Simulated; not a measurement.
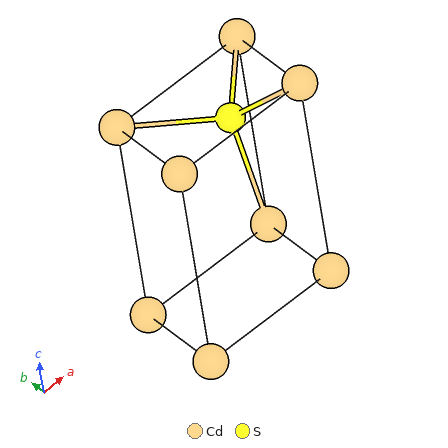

System: CdS, space group F-43m (No. 216). The picture shows the cell.

Input file:
```
crystal:
  lattice:
    - [0.0, 2.9165, 2.9165]
    - [2.9165, 0.0, 2.9165]
    - [2.9165, 2.9165, 0.0]
  atoms:
    - { symbol: Cd, position: [0.0, 0.0, 0.0] }
    - { symbol: S, position: [0.75, 0.75, 0.75] }
hamiltonian:
  xc: pbe
  pseudopotentials: { kind: paw }
kpoints:
  mp_grid: { grid: [6, 6, 6] }
scf:
  occupations: { method: fixed }
output:
  forces: true
  stress: true
elastic:
  mode: relaxed_ion
  stencil: two_point
```

Run as:
```bash
dft run input.yaml --threads 2 --pin off --max-ram 5632MiB --backend cpu --events-out ev --progress --plain --runs-dir out
```

Calculation: plane-wave DFT, no spin polarisation; elastic constants in Voigt order on the axes of the given cell. Level: PBE.

- k mesh: 6×6×6
- occupations: fixed
- potentials: built-in PAW
- wave cutoff: 420 eV
- density cutoff: 1680 eV
- program settings: xc grid level 2, xc grid task forces

Predict the Young's modulus as a surface whose radius and colour give its value in each direction.

Over all directions E runs from 24 to 64 GPa, a ratio of 2.7, a strong anisotropy. E is 24 GPa along x, y and z alike, and 64 GPa along the body diagonal x + y + z. The Hill averages are K = 66 GPa and G = 16 GPa; K/G = 4.19.

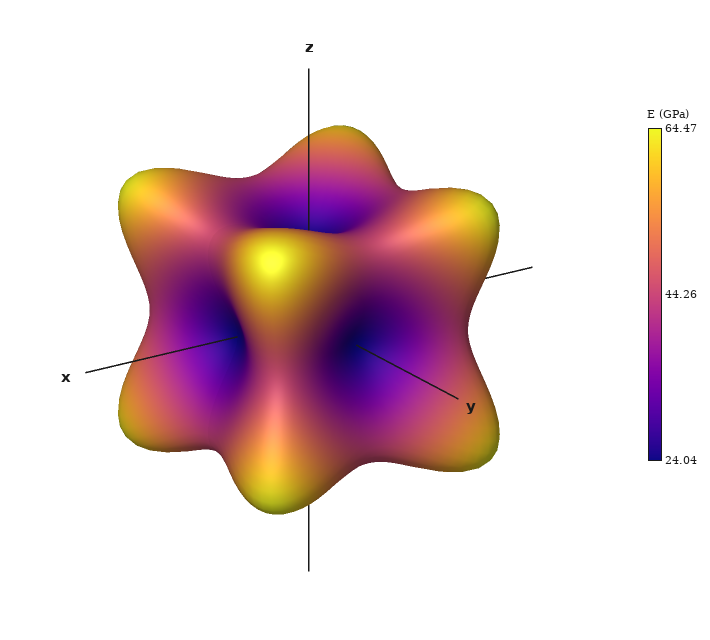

Timing: the PBE elastic-constant run behind this (2 atoms in its input) took 38 s of wall time on 2 threads of Intel Xeon at 2.5 GHz (Skylake/Cascade Lake), with a peak memory of 0.39 GiB. The host was shared with other jobs. The program was a development build.
